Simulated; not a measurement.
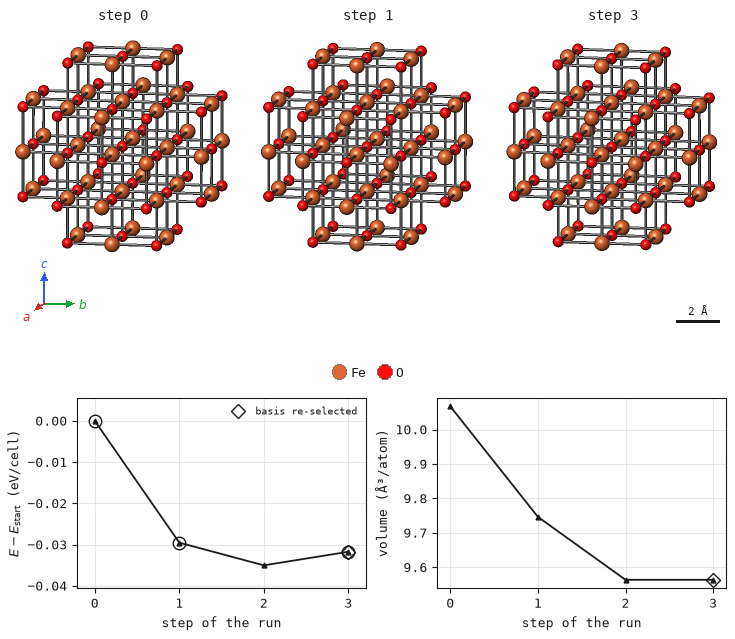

Frames of a relaxation of a crystal of FeO (set up in R-3m) (coarse preliminary run), marked on the history of the run. A ball-and-stick model of the larger cell on standard axes (4 times the calculation's cell), seen slightly off an axis.

Computed with DFT PBEsol, scalar-relativistic, plane waves, PAW. (plane-wave cutoff 420 eV; k-point mesh 12 × 12 × 12; occupations gaussian; smearing width 0.1 eV; collinear spin; cell and atoms relaxed; force threshold 0.05 eV/Å; at most 80 steps)

What happens along the run?

The energy falls by 31.7 meV per cell of the calculation in 2 accepted moves (3 points after the start). All forces vanish by symmetry, so only the cell relaxes. Pressure: −9.50 GPa at the start and 0.07 GPa at the end. At 1 point the geometry stayed and the basis and grid were re-selected for the new cell (energy shift of 3.3 meV per cell of the calculation at most each time). The atoms keep their places relative to the cell (all moves are under 0.005 Å). The volume changes by −5.0 %, with a = b = c 4.319 → 4.245 Å (−1.7 %), α 89.4° → 89.8°, β 90.6° → 90.2°, γ 90.6° → 90.2°. Near-neighbour distances that change, for instance: Fe–O 2.159 → 2.123 Å. The space group, which depends on the tolerance, stays R-3m (No. 166). Energy changes below include the shifts from bases selected anew. From step 0 to 1: volume −3.2 %, energy −29.5 meV per cell of the calculation. From step 1 to 3: volume −1.9 %, energy −2.2 meV per cell of the calculation.

Cost: a run of the PBEsol cell relaxation behind this (2 atoms in its input) needed 95 s of wall time on one thread of Intel Xeon at 2.5 GHz (Skylake/Cascade Lake), with a peak memory of 0.44 GiB. Launch command: `dft run input.yaml --threads 1 --pin off --max-ram 2560MiB --backend cpu --events-out ev --progress --plain --runs-dir out`. The host was shared, so the time is rough. The program was a development build.
